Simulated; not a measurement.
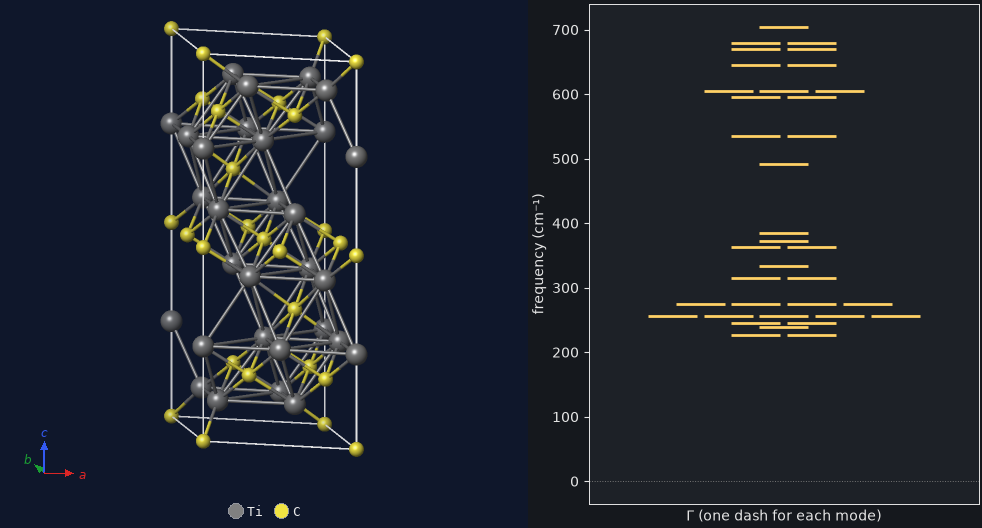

The figure shows the zone-centre optical phonon frequencies (the three acoustic modes are left out) for Ti₈C₅, space group R-3m (No. 166). The conventional cell is drawn beside the plot.

Starting cell:
```
CELL_PARAMETERS angstrom
3.03729 1.75358 4.91582
-3.03729 1.75358 4.91582
0.00000 -3.50717 4.91582
ATOMIC_POSITIONS crystal
Ti 0.24985 0.76302 0.24985
Ti 0.24985 0.24985 0.76302
Ti 0.76302 0.24985 0.24985
Ti 0.23698 0.75015 0.75015
Ti 0.75015 0.23698 0.75015
Ti 0.75015 0.75015 0.23698
Ti 0.24490 0.24490 0.24490
Ti 0.75510 0.75510 0.75510
C 0.00000 0.00000 0.50000
C 0.50000 0.00000 0.00000
C 0.00000 0.50000 0.00000
C 0.50000 0.50000 0.50000
C 0.00000 0.00000 0.00000
```

Computed with an electronic-structure code: harmonic phonon frequencies at the zone centre with atoms at rest in the given cell, without the long-range term of polar modes, the three translations left out, imaginary frequencies are negative; plane waves with PAW datasets, Γ-centred k mesh. Level: PBEsol, no spin polarisation.

```
       setting            value
   wave cutoff           420 eV
        k mesh            6×6×6
   occupations      Fermi–Dirac
smearing width          0.15 eV
      pressure            0 GPa
 phonon method  linear response
```

**What do the frequencies say about stability?**

No frequency is imaginary, so the structure is stable to these displacements (zone-boundary modes weren't tested here).

**What is the highest frequency?**

The highest mode lies at 704.3 cm⁻¹.

Caveats: bands taken in; metal sensitive to the k mesh.

Cost: the PBEsol phonon run behind this needed 10 min on 4 threads of Arm Neoverse V2, with a peak memory of 4.6 GiB. Launch command: `dft run input.yaml --threads 4 --pin off --max-ram 12288MiB --backend cpu --events-out ev --progress --plain --runs-dir out`. The host was shared, and the program was a development build.
